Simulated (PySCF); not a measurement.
## Energy of CdS along an even scaling of the cell

System: CdS (2 atoms in the cell).
Method: Kohn-Sham DFT of a periodic cell in Gaussian orbitals, r2SCAN, DZVP-MOLOPT-SR/GTH-PBE, no spin polarisation (PySCF 2.14.0).

The 7 runs differ only in the geometry, by an even scaling of the cell at fixed fractional positions. The structure derives from a Materials Project entry.

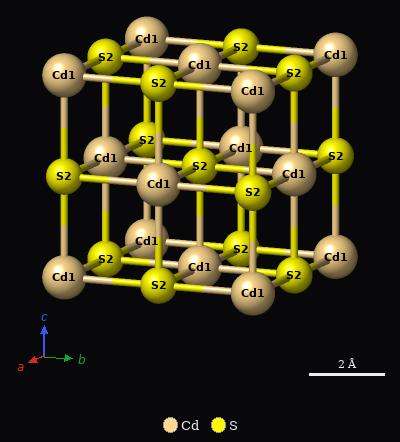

Figure 1. The structure of run 4 (ball-and-stick view of the cell 4 times as large as that of the calculation, set on its symmetry axes, seen slightly off an axis; atoms are numbered from 1 in the order of the input). An atom can appear more than once, as a periodic image.

**The input of run 4**
```python
import json
import numpy as np
from pyscf.pbc import gto, scf, dft, df

cell = gto.Cell()
cell.basis = {'Cd': 'DZVP-MOLOPT-SR-GTH-q12', 'S': 'DZVP-MOLOPT-SR-GTH-q6'}
cell.pseudo = {'Cd': 'GTH-PBE-q12', 'S': 'GTH-PBE-q6'}
cell.fromfile('CdS.cif')
cell.ke_cutoff = 78  # hartree
cell.exp_to_discard = 0.02
cell.precision = 1e-08
cell.space_group_symmetry = True
cell.symmorphic = False
cell.max_memory = 5040  # MB
cell.verbose = 4
cell.build()

res = {}
kpts = cell.make_kpts([4, 4, 4], space_group_symmetry=True, time_reversal_symmetry=True)
cell.space_group_symmetry = False  # the mesh holds the operations; no search on the supercells of the integral code
mf = dft.KRKS(cell, kpts, xc='r2scan')
mf = mf.multigrid_numint()
mf = mf.smearing(sigma=0.00183747, method='fermi')  # hartree
mf.conv_tol = 1e-07
mf.max_cycle = 60

mf.kernel()
res.update(converged=bool(mf.converged), e_tot=mf.e_tot, nelec=cell.nelectron, nao=cell.nao, mesh=list(map(int, cell.mesh)), a=cell.lattice_vectors().tolist(), coords=cell.atom_coords().tolist(),
           mo_energy=[np.real(x).tolist() for x in mf.mo_energy], mo_occ=[np.real(x).tolist() for x in mf.mo_occ])
res.update(e_free=mf.e_free, e_zero=mf.e_zero)
res.update(kpts=kpts.kpts_scaled_ibz.tolist(), weights=kpts.weights_ibz.tolist())
res['parts'] = {k: float(np.real(v)) for k, v in mf.scf_summary.items() if np.isscalar(v)}
json.dump(res, open('results.json', 'w'))
if not mf.converged:
    raise SystemExit('SCF not converged')

print('levels (eV)')
for i, kp in enumerate(res['kpts'][:40]):
    print('k %7.4f %7.4f %7.4f  ' % tuple(kp), ' '.join('%.3f' % (x * 27.211386) for x in res['mo_energy'][i][:14]))

mf = mf.to_khf()  # unfold to the whole mesh
kpts = mf.kpts
# Mulliken populations
dm, s = np.asarray(mf.make_rdm1()), np.asarray(mf.get_ovlp())
sites = cell.aoslice_by_atom()[:, 2:]
tot = np.einsum('kij,kji->i', dm, s).real / len(kpts)
res['mulliken'] = [cell.atom_charge(i) - tot[a0:a1].sum() for i, (a0, a1) in enumerate(sites)]
print('Mulliken charges', np.round(res['mulliken'], 5))
res['done'] = True
json.dump(res, open('results.json', 'w'))
```

**File CdS.cif of run 4**
```
data_CdS
_cell_length_a 3.89367501
_cell_length_b 3.89367501
_cell_length_c 3.89367501
_cell_angle_alpha 60.00000000
_cell_angle_beta 60.00000000
_cell_angle_gamma 60.00000000
_space_group_name_H-M_alt 'P1'
_space_group_name_Hall 'P 1'
_space_group_IT_number 1
loop_
_space_group_symop_operation_xyz
'x,y,z'
loop_
_atom_site_label
_atom_site_type_symbol
_atom_site_symmetry_multiplicity
_atom_site_Wyckoff_symbol
_atom_site_fract_x
_atom_site_fract_y
_atom_site_fract_z
_atom_site_occupancy
Cd1 Cd 1 a 0.0000000000 0.0000000000 0.0000000000 1
S1 S 1 a 0.5000000000 0.5000000000 0.5000000000 1
```

Command:
```bash
OMP_NUM_THREADS=4 python -u run.py > log
```

Lattice vectors (Å) and fractional positions of run 4:
```
   0.000000    2.753244    2.753244
   2.753244    0.000000    2.753244
   2.753244    2.753244    0.000000
Cd  0.000000  0.000000  0.000000
S   0.500000  0.500000  0.500000
```

Run 6 has the same physical settings and fractional positions; its lattice vectors (Å) are:
```
   0.000000    2.789475    2.789475
   2.789475    0.000000    2.789475
   2.789475    2.789475    0.000000
```

**Results, with one run withheld**

```csv
run,volume per atom (Å³),"free energy per atom, from the lowest run given (meV)",gap on the mesh (eV)
1,19.618,7.38,0.22
2,20.036,1.41,0.22
3,20.453,0.00,0.23
4,20.871,2.64,0.23
5,21.288,8.89,0.24
6,21.705,?,?
7,22.123,30.70,0.23
```

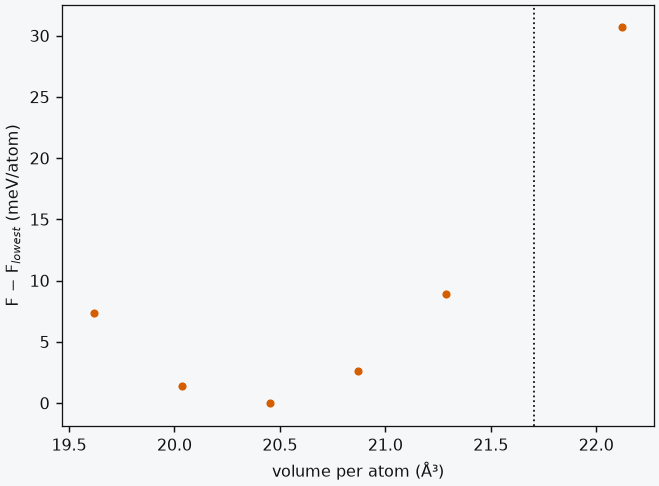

Figure 2. Free energy per atom of the runs given; the dotted line marks run 6.

What should run 6 give?

A cubic polynomial in V^(−2/3) (the Birch–Murnaghan form), fitted to the 6 runs given, misses them by under 0.01 meV per atom. With x = V^(−2/3) − 0.13262 Å⁻², it reads F = 1.1395 − 1713.8 x + 6.1033e+05 x² + 1.4545e+06 x³ (meV per atom). At run 6 it gives 18.35 meV per atom, and the run itself gives 18.36. The fit has its minimum at 20.383 Å³ per atom, where V d²F/dV² gives 77.4 GPa: the bulk modulus at this level, since symmetry fixes the shape and the positions.

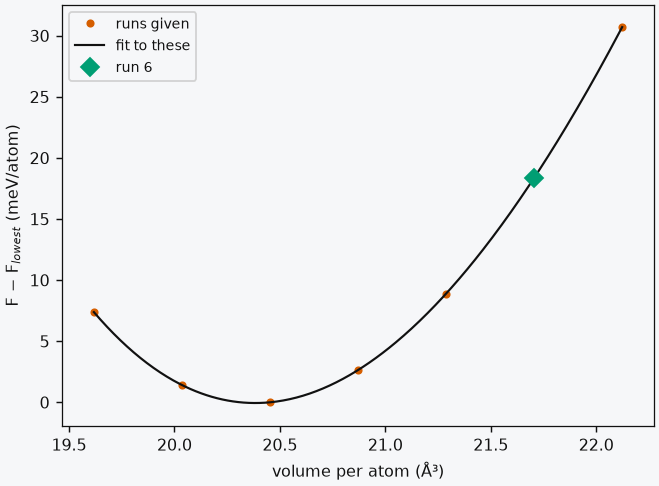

Figure 3. The fit and the withheld run.

**Output, shortened to warnings, some set-up lines, iterations and results (run 6)**
```
k-points in IBZ                         weights
[...]
cycle= 1 E= -55.7893570082691  delta_E= -0.162  |g|= 0.75  |ddm|= 8.17
cycle= 2 E= -55.7846357212558  delta_E= 0.00472  |g|= 0.887  |ddm|= 6.86
cycle= 3 E= -55.8326716629638  delta_E= -0.048  |g|= 0.075  |ddm|= 1.76
cycle= 4 E= -55.8330748651635  delta_E= -0.000403  |g|= 0.0389  |ddm|= 0.709
cycle= 5 E= -55.8331205380069  delta_E= -4.57e-05  |g|= 0.00138  |ddm|= 0.211
cycle= 6 E= -55.8331223650734  delta_E= -1.83e-06  |g|= 3.03e-05  |ddm|= 0.00866
cycle= 7 E= -55.8331223126778  delta_E= 5.24e-08  |g|= 3.12e-06  |ddm|= 0.000243
    sigma = 0.00183747  Optimized mu = 0.270424119218  entropy = 0.0982786870488
nelec by numeric integration = 18.000000000000007
    Total E(T) = -55.8331223242033  Free energy = -55.8333029083424  E0 = -55.8332126162728
Extra cycle  E= -55.8331223242033  delta_E= -1.15e-08  |g|= 4.57e-06  |ddm|= 5.3e-05
converged SCF energy = -55.8331223242033
levels (eV)
k  0.0000  0.0000  0.0000   -5.783 -0.203 -0.203 -0.159 -0.159 -0.159 6.494 6.494 6.494 7.994 17.202 17.202 17.202 19.276
k  0.5000  0.5000 -0.0000   -4.954 -0.297 -0.106 0.082 0.082 0.599 3.156 5.159 5.159 7.446 13.855 17.388 18.857 18.857
k  0.5000  0.5000  0.5000   -4.776 -0.494 -0.494 -0.401 0.019 0.019 2.473 7.211 7.211 11.139 13.548 13.548 14.119 21.422
k  0.7500  0.5000  0.2500   -4.823 -0.347 -0.157 -0.157 0.083 0.439 4.143 4.143 4.420 10.579 14.251 15.438 15.438 21.252
k  0.7500  0.7500 -0.0000   -5.280 -0.348 -0.228 -0.154 -0.061 -0.061 4.535 5.863 5.863 10.266 14.055 14.847 17.112 17.112
k  0.7500  0.7500  0.2500   -4.872 -0.309 -0.263 -0.156 0.042 0.087 3.099 5.298 6.062 9.901 13.831 15.704 15.875 18.804
k  0.7500  0.7500  0.5000   -4.922 -0.444 -0.368 -0.183 -0.028 0.060 3.379 4.998 7.080 11.851 12.808 14.364 15.041 19.469
k  0.7500  0.7500  0.7500   -5.339 -0.351 -0.351 -0.226 -0.074 -0.074 3.866 6.830 6.830 10.556 14.511 15.158 15.158 19.143
Mulliken charges [ 0.36298 -0.36298]
```

Notes: The mesh needn't hold the band edges, so the true gap of this method can differ. The k-point mesh may be coarse for a cell of this size, so the results may not be converged.

Time and hardware: 7 timed runs behind this (inputs of 2 atoms) took 99 s to 1.7 min of wall time each (median 1.7 min), on 4 threads of Arm Neoverse V2. The hosts were shared with other jobs.
